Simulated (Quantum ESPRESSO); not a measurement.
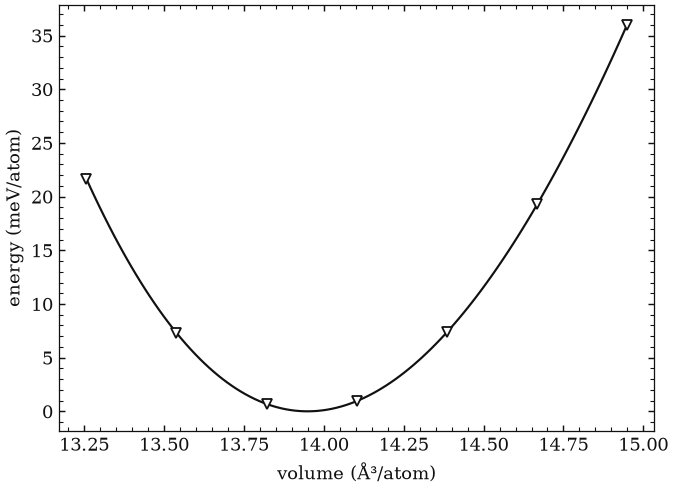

Plotted: energy against volume for MnRh, space group Pm-3m (No. 221).

The given structure:
```yaml
crystal:
  lattice:
    - [3.04400, 0.00000, 0.00000]
    - [0.00000, 3.04400, 0.00000]
    - [0.00000, 0.00000, 3.04400]
  atoms:
    - { symbol: Rh, position: [0.50000, 0.50000, 0.50000] }
    - { symbol: Mn, position: [0.00000, 0.00000, 0.00000] }
```

Calculation (Quantum ESPRESSO 7.5): plane-wave DFT, collinear spins; energies at scaled volumes of the given cell, shape and fractions fixed, counted from the fit's minimum, third-order Birch-Murnaghan fit. Level: PBE, collinear spin.

k mesh 9×9×9; occupations Fermi–Dirac; smearing width 0.05 eV; potentials SSSP 1.3 efficiency PBE; wave cutoff 884.4 eV; density cutoff 10610 eV.

From this curve and the settings, what does the calculation give for the pressure and cell moment at the same points?

The pressure falls from 10.21 GPa at volume 13.26 Å³/atom to −11.04 GPa at 14.95 Å³/atom, and changes sign near 13.93 Å³/atom. The cell moment rises from 4.05 μB at volume 13.26 Å³/atom to 4.11 μB at 14.95 Å³/atom.

```csv
volume (Å³/atom),pressure (GPa),cell moment (μB)
13.26,10.21,4.05
13.54,5.54,4.07
13.82,1.43,4.08
14.10,-2.26,4.09
14.38,-5.57,4.10
14.67,-8.48,4.10
14.95,-11.04,4.11
```

Cost: the PBE equation of state behind this (2 atoms in its input) needed 3.5 min (wall time) on 2 MPI ranks of Arm Neoverse V2. The command was `OMP_NUM_THREADS=1 mpirun -n 2 pw.x -nk 2 -in pw.in > pw.out`. The host was shared with other jobs.
